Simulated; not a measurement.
## TaCuN2: geometry relaxation (part 2 of 2)

Continued. System: TaCuN2 (4 atoms in the cell). Method: DFT r2SCAN, scalar-relativistic, plane waves, PAW, no spin polarisation; cutoff 500 eV, 12×12×12 k-mesh, Gaussian smearing of 0.02 eV. The structure derives from an entry of the Crystallography Open Database.

Geometry of the input (Å; fractional positions):
```
1.5688  0.9057  5.8006
-1.5688  0.9057  5.8006
0.0000  -1.8115  5.8006
Ta 0.5000  0.5000  0.5000
Cu 0.0000  0.0000  0.0000
N  0.1061  0.1061  0.1061
N  0.8939  0.8939  0.8939
```

### The program's output, continued
```
SCF iter   1: F=—  HF=-17347.987958 eV  |F-HF|=—  |Δ(HF+E_count)|=         —  Δρ=4.52e-5  dr2=2.13e-8  dr2_τ=1.65e-9  ethr=8.45e-8  ⟨swp⟩=3.6  Hψ=33717  notcnv=0
SCF iter   2: F=—  HF=-17347.987962 eV  |F-HF|=—  |Δ(HF+E_count)|=   3.54e-6  Δρ=2.29e-5  dr2=1.15e-8  dr2_τ=9.85e-8  ethr=5.07e-11  ⟨swp⟩=3.2  Hψ=10078  notcnv=0
SCF iter   3: F=—  HF=-17347.987963 eV  |F-HF|=—  |Δ(HF+E_count)|=   1.37e-6  Δρ=1.30e-5  dr2=3.03e-8  dr2_τ=1.96e-8  ethr=2.74e-11  ⟨swp⟩=2.0  Hψ=8722  notcnv=0  recentre
SCF iter   4: F=—  HF=-17347.987964 eV  |F-HF|=—  |Δ(HF+E_count)|=   2.92e-7  Δρ=4.17e-6  dr2=2.78e-9  dr2_τ=2.51e-9  ethr=2.74e-11  ⟨swp⟩=2.1  Hψ=7186  notcnv=0
SCF iter   5: F=—  HF=-17347.987964 eV  |F-HF|=—  |Δ(HF+E_count)|=   4.56e-8  Δρ=6.64e-7  dr2=1.10e-10  dr2_τ=2.55e-11  ethr=6.62e-12  ⟨swp⟩=2.0  Hψ=7075  notcnv=0
SCF iter   6: F=-17347.987964 eV  HF=-17347.987964 eV  |F-HF|=4.37e-11  |Δ(HF+E_count)|=  8.15e-10  Δρ=2.33e-7  dr2=3.23e-11  dr2_τ=7.33e-12  ethr=1.00e-12  ⟨swp⟩=6.5  Hψ=22647  notcnv=0
SCF 5 converged in 6 iterations: F = -17347.987964 eV  dr2 = 3.23e-11
relax step   5: F+E_penalty+E_count = -17347.98796358 eV  Δ(F+E_penalty+E_count) = -2.166e-6 eV  max|allowed force component| = 6.161e-4 eV/Å  Δτ_max = 0.0000 Å  P = -0.007 GPa  Ω = 49.465 Å³  stress off target by 7.00e-3 GPa  SCF on the basis re-selected at this cell (its energy is not comparable with the rows above)  (6 SCF iters)
```

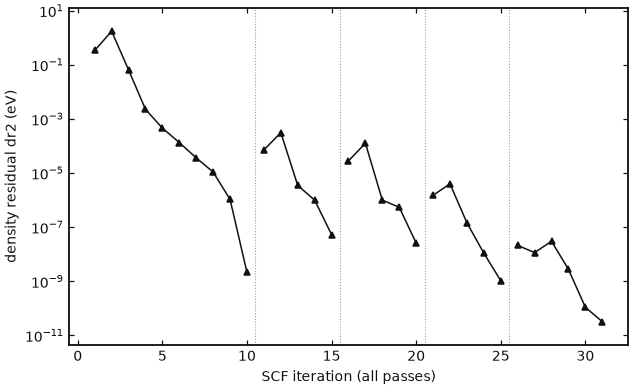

**Figure 1.** Convergence of the self-consistent field: density residual dr2 against the SCF iteration. The dotted lines part the SCF passes of the relaxation: geometry steps, rejected trials and re-solves on a re-selected basis. The 5 passes take 5 to 10 iterations each, 31 in all.

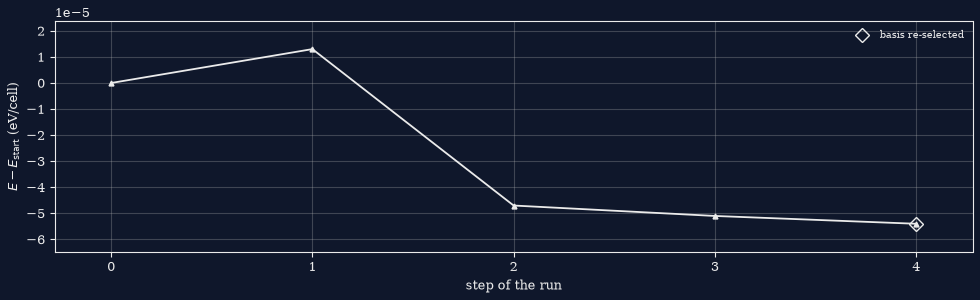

**Figure 2.** Progress of the relaxation, step by step (the first geometry is step 0 here and step 1 in the log). After 3 geometry steps the energy has fallen by 0.1 meV per cell of the calculation. Largest force component: 0.00023 eV/Å at the start, 0.00062 eV/Å at the end. Pressure: 0.00 GPa at the start and −0.01 GPa at the end. The atoms keep their places relative to the cell (all moves are under 0.005 Å). The space group stays R-3m (No. 166). A last SCF at the same geometry on a re-selected plane-wave basis shifts the energy by next to nothing (0.0 meV per cell of the calculation).

```
basis re-selected at this cell: Δ(F+E_penalty+E_count) = -2.166e-6 eV, ΔP = -0.000 GPa vs the last step (what re-selecting the basis moved, of the pressure what is left beyond the Pulay correction that the steps carried, after the strain that the cell walked since its last selection, with what the two solves' SCF thresholds leave and, on support functions, any second-order correction that the steps lacked; it is no measure of the basis error at this ecutwfc). This SCF's stress stands 7.00e-3 GPa from its target on what of the cell is left free (relax.cell.stress_tol is 5.00e-2 GPa) and its largest allowed force component is 6.16e-4 eV/Å (relax.f_tol is 5.00e-3 eV/Å): within both
SCF converged after 6 iterations
Free energy (F): -17347.987964 eV
Harris-Foulkes:  -17347.987964 eV  (|F-HF|=4.37e-11)
Internal energy: -17347.987964 eV  (E = F + TS)
E sigma→0 (E₀):  -17347.987964 eV
Fermi energy:    13.213563 eV
--- Per-component energies (eV) ---
  E_band       = -614.485525
  E_kinetic    = 927.523518
  E_local      = -6088.740918  (includes V_loc(G=0)·N_el)
  E_nonlocal   = 503.277906
  E_hartree    = 2591.523317
  E_xc         = -406.530856
  E_vxc        = -513.497553  (∫ρ·V_xc dr)
  E_paw        = -10361.339598  (= ΣΔE_a)
  E_vpaw       = -655.409773  (= ΣTr[D̂ρ^β])
  E_aug_tail   = 0.000287  (compensation charges beyond the density's cutoff)
  E_vtau       = 29.314468  (kinetic-family band-sum trace: ∫τ·v_τ [+ j·A + Jᵃ·Aᵃ] dr)
  E_ewald      = -4512.585102
  E_core_change = -1.116517  (= ΣΔE_core)
  E_smearing   = -0.000000  (= −TS)
  E_closure    = 0.000000  (closes the sum)
  Σ components = -17347.987964   (vs F -17347.987964, Δ=0.00e0)
--- Forces (eV/Å), atoms counted from 1 ---
  atom   1  Ta     0.00000000     0.00000000     0.00000000
  atom   2  Cu     0.00000000     0.00000000    -0.00000000
  atom   3  N      0.00000000     0.00000000     0.00061607
  atom   4  N     -0.00000000    -0.00000000    -0.00061607
  max |Σ_I F_I| component: 1.85e-17 eV/Å
--- Stress (GPa, compression-positive) ---
       -0.007003       0.000000       0.000000
        0.000000      -0.007003       0.000000
        0.000000       0.000000      -0.006464
  P = ⅓ Tr σ = -0.0068 GPa (-0.068 kbar)
--- Band table (eV; the first three rows and the last of 189) ---
  k-point 0: bands = ["-102.7575", "-58.7827", "-58.5018", "-58.5018", "-57.9142", "-23.8227", "-23.4897", "-23.4897", "-4.3774", "-1.6299", "5.0223", "7.1343", "7.1343", "9.5062", "10.2825", "10.9116", "10.9116", "11.0841", "11.0841", "11.7200", "11.7200", "14.3206", "14.3206", "14.7490", "17.5978", "20.9706"]
  k-point 1: bands = ["-102.7574", "-58.7827", "-58.5021", "-58.5019", "-57.9118", "-23.8145", "-23.5344", "-23.4991", "-4.2436", "-1.7083", "5.1542", "7.0300", "7.2290", "9.5020", "10.4125", "10.8683", "10.9232", "11.0385", "11.1415", "11.3109", "11.5165", "14.4706", "14.6642", "14.8198", "17.7290", "20.2028"]
  k-point 2: bands = ["-102.7574", "-58.7826", "-58.5031", "-58.5021", "-57.9053", "-23.7924", "-23.6545", "-23.5246", "-3.8750", "-1.9143", "5.5278", "6.8618", "7.4794", "9.2545", "10.2805", "10.6322", "10.6755", "10.9917", "11.0412", "11.4022", "11.4700", "14.5910", "15.0658", "15.3600", "17.9571", "19.6310"]
  k-point 188: bands = ["-102.7575", "-58.7827", "-58.5018", "-58.5018", "-57.9142", "-23.8231", "-23.4897", "-23.4897", "-4.1919", "-2.0310", "6.3458", "7.2729", "7.2729", "8.2327", "9.5817", "10.0871", "10.0871", "10.9221", "10.9221", "12.8400", "12.8400", "14.2618", "14.2618", "16.1776", "17.9036", "20.2518"]
--- Relaxed structure (4 steps of the walk, 4 accepted, 1 SCFs on fresh bases) ---
  F+E_penalty+E_count = -17347.98796358 eV   max|allowed force component| = 6.161e-4 eV/Å   (the final SCF, on the basis selected at the relaxed cell)
  cell:  # Å, volume = 49.4652 Å³
    - [1.5695940509016069, 0.9062055478231303, 5.796080031677678]
    - [-1.5695940509016069, 0.9062055478231303, 5.796080031677678]
    - [3.7108655951251442e-34, -1.8124110955963, 5.796080031685489]
  atoms:
    - { symbol: Ta, position: [0.5000000000000001, 0.5000000000000001, 0.5] }
    - { symbol: Cu, position: [1.5576088493619517e-21, 1.557608849361811e-21, 1.5576088494593024e-21] }
    - { symbol: N, position: [0.10611291209194054, 0.10611291209194054, 0.1061129120919405] }
    - { symbol: N, position: [0.8938870879080596, 0.8938870879080596, 0.8938870879080593] }
```

### Trajectory as extended XYZ (Å, eV, eV/Å), 5 frames, from step=1 to step=5
```
4
Lattice="1.5688 0.9057 5.8006 -1.5688 0.9057 5.8006 0.0000 -1.8115 5.8006" Properties=species:S:1:pos:R:3:forces:R:3 step=1 energy=-17347.98791 pressure_GPa=0.00
Ta    0.0000    0.0000    8.7009    0.0000   0.0000   0.0000
Cu    0.0000    0.0000    0.0000    0.0000   0.0000   0.0000
N     0.0000    0.0000    1.8461    0.0000   0.0000  -0.0002
N     0.0000    0.0000   15.5556    0.0000   0.0000   0.0002
4
Lattice="1.5703 0.9066 5.7945 -1.5703 0.9066 5.7945 0.0000 -1.8133 5.7945" Properties=species:S:1:pos:R:3:forces:R:3 step=2 energy=-17347.98790 pressure_GPa=-0.10
Ta    0.0000    0.0000    8.6917    0.0000   0.0000   0.0000
Cu    0.0000    0.0000    0.0000    0.0000   0.0000   0.0000
N     0.0000    0.0000    1.8458    0.0000   0.0000  -0.0240
N     0.0000    0.0000   15.5377    0.0000   0.0000   0.0240
4
Lattice="1.5696 0.9062 5.7967 -1.5696 0.9062 5.7967 0.0000 -1.8124 5.7967" Properties=species:S:1:pos:R:3:forces:R:3 step=3 energy=-17347.98796 pressure_GPa=-0.02
Ta    0.0000    0.0000    8.6950    0.0000   0.0000   0.0000
Cu    0.0000    0.0000    0.0000    0.0000   0.0000   0.0000
N     0.0000    0.0000    1.8455    0.0000   0.0000  -0.0065
N     0.0000    0.0000   15.5445    0.0000   0.0000   0.0065
4
Lattice="1.5696 0.9062 5.7961 -1.5696 0.9062 5.7961 0.0000 -1.8124 5.7961" Properties=species:S:1:pos:R:3:forces:R:3 step=4 energy=-17347.98796 pressure_GPa=-0.01
Ta    0.0000    0.0000    8.6941    0.0000   0.0000   0.0000
Cu    0.0000    0.0000    0.0000    0.0000   0.0000   0.0000
N     0.0000    0.0000    1.8451    0.0000   0.0000   0.0006
N     0.0000    0.0000   15.5431    0.0000   0.0000  -0.0006
4
Lattice="1.5696 0.9062 5.7961 -1.5696 0.9062 5.7961 0.0000 -1.8124 5.7961" Properties=species:S:1:pos:R:3:forces:R:3 step=5 energy=-17347.98796 pressure_GPa=-0.01
Ta    0.0000    0.0000    8.6941    0.0000   0.0000   0.0000
Cu    0.0000    0.0000    0.0000    0.0000   0.0000   0.0000
N     0.0000    0.0000    1.8451    0.0000   0.0000   0.0006
N     0.0000    0.0000   15.5431    0.0000   0.0000  -0.0006
```

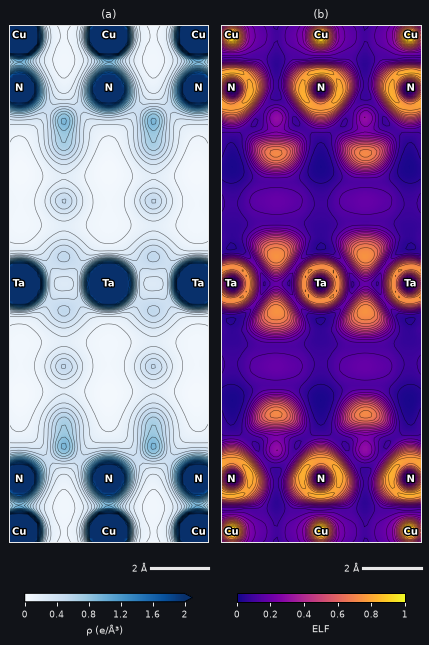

**Figure 3.** (a) valence electron density; (b) electron localisation function on the (010) plane of the conventional cell. The section cuts through Ta, Cu and N sites. Cu–N (1.85 Å): the density is about 0.89 e/Å³ at the midpoint; the ELF is about 0.30 at the midpoint. Away from the nuclei the density in this plane falls to 0.04 e/Å³ at its lowest. The strong features right at Ta and Cu lie inside the PAW spheres (semicore, d or f shells) and say nothing about bonding. The fields are those of the smooth PAW valence density.

### Summary

```tsv
quantity	value
outcome	converged
space group (tolerance 0.01 Å)	R-3m (166)
electrons treated	42
free energy	−17347.9880 eV
Fermi energy	13.214 eV
gap on the k-point mesh	0.75 eV
pressure	−0.01 GPa
final volume	49.47 Å³
largest force (length of the vector) at the end	0.001 eV/Å
final cell	a = 6.073 Å, b = 6.073 Å, c = 6.073 Å, α = 29.96°, β = 29.96°, γ = 29.96°
hardware	1 thread of Arm Neoverse V2, 24 GiB of memory available, shared host
wall time	2.8 min
peak memory	0.65 GiB
```

### Remarks

Spin–orbit coupling is left out, which matters for Ta.
